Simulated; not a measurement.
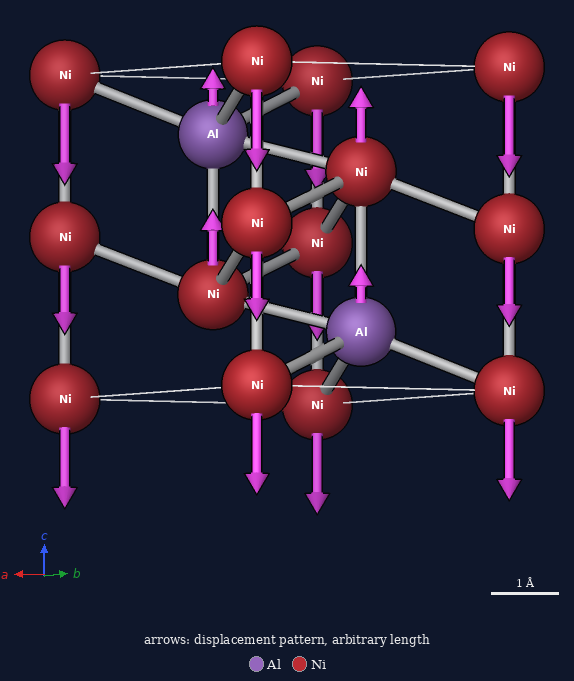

One vibrational mode of a crystal of AlNi2 at the zone centre. The pink arrows are the displacements of the atoms (eigenvector over the root of the mass), of arbitrary overall length and sign. A ball-and-stick model of the cell of the calculation, seen from a free direction.

The calculation used an electronic-structure code, DFT PBEsol, scalar-relativistic, plane waves, PAW. Settings: plane-wave cutoff 420 eV; k-point mesh 12 × 12 × 8; occupations fermi dirac; smearing width 0.15 eV; no spin polarisation.

The frequencies depend somewhat on the k-mesh and the smearing.

Give the symmetry, activity and frequency of this mode.

This is the A₂u mode at 159 cm⁻¹, optical level 3 of 10, counted from below, infrared-active by symmetry. The Ni (1a) and Ni (1b) sublattices move against the Ni (2d) and Al sublattices, along c; the kinetic energy is shared as Ni 93 %, Al 7 %. The crystal is a metal, so free carriers screen the infrared response.

The PBEsol phonon run behind this took 5.4 min of wall time on 2 threads of Intel Xeon 6975P-C (Granite Rapids), with a peak memory of 3.2 GiB. The host was shared, and the program was a development build.
